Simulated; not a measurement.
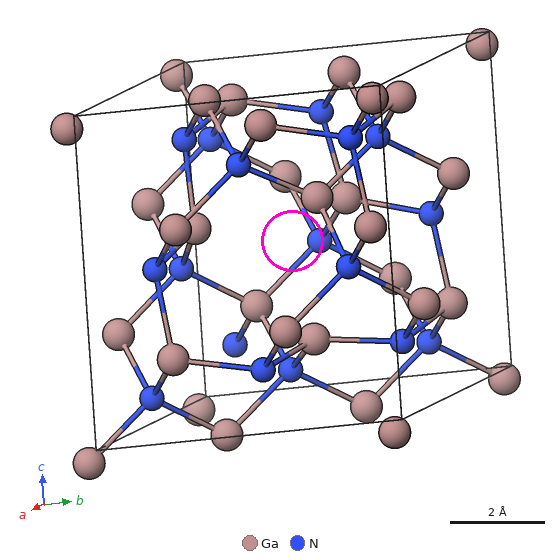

Drawn in the ball-and-stick manner and seen from a general direction. The outline marks the supercell. The host is GaN, in a cell of 36 sites, and the cell carries a charge of +2. A ring marks the defect's site.

Spot the defect.

A nitrogen vacancy. Around the empty site lie four Ga at about 2.1 to 2.2 Å.

The calculation used DFT PBE, scalar-relativistic, plane waves, PAW, with plane waves to 420 eV, the zone sampled with 2×2×2 points, Gaussian smearing of 0.01 eV, collinear spins.

Does the calculation give a net moment?

Yes, a net moment of 1.0 μB per cell in this solution.

The atoms were relaxed in the host's cell with DFT PBE, scalar-relativistic, plane waves, PAW.

The PBE relaxation behind this (35 atoms in its input) took 75 s on 4 threads of Intel Xeon Platinum 8488C (Sapphire Rapids), with a peak memory of 2.1 GiB. The machine was shared, so the time is rough. The program was a development build.
